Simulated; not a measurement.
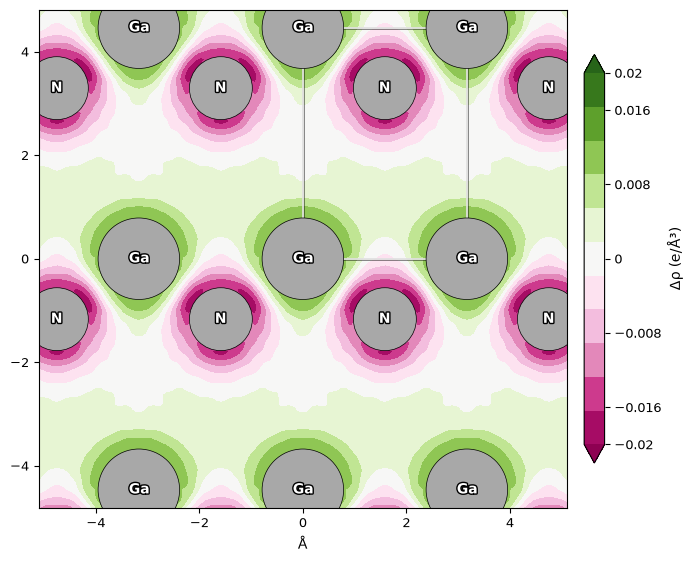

AlGaN₂. Difference of the valence pseudo-densities of two functionals at the same geometry, on the (010) plane of the calculation cell: PBE less r2SCAN.

Space group P-4m2; a structure taken from a database or generated by program, which may or may not match a known phase.

Both computed with an electronic-structure code (plane waves, PAW), on the same k-point mesh. Grey discs cover the atomic cores.

```
Al Ga N
1.0
     3.16830    0.00000    0.00000
     0.00000    3.16830    0.00000
     0.00000    0.00000    4.46303
Al Ga N
1 1 2
Cartesian
  1.5842 1.5842 2.2315
  0.0000 0.0000 0.0000
  1.5842 0.0000 3.2949
  0.0000 1.5842 1.1681
```

**What does the difference map show?**

Against r2SCAN, PBE gives more density around Ga (+0.007 e/Å³ on average at 1.0 Å from the nucleus) and less density around N (−0.013 e/Å³ on average at 0.8 Å from the nucleus).

Wall times with 4 atoms in the input: PBE cell relaxation, 11 s; r2SCAN single point, 52 s. They ran on one thread of Intel Xeon 6975P-C (Granite Rapids). This isn't a like-for-like benchmark. The hosts were shared, so the times are rough. The program was a development build.
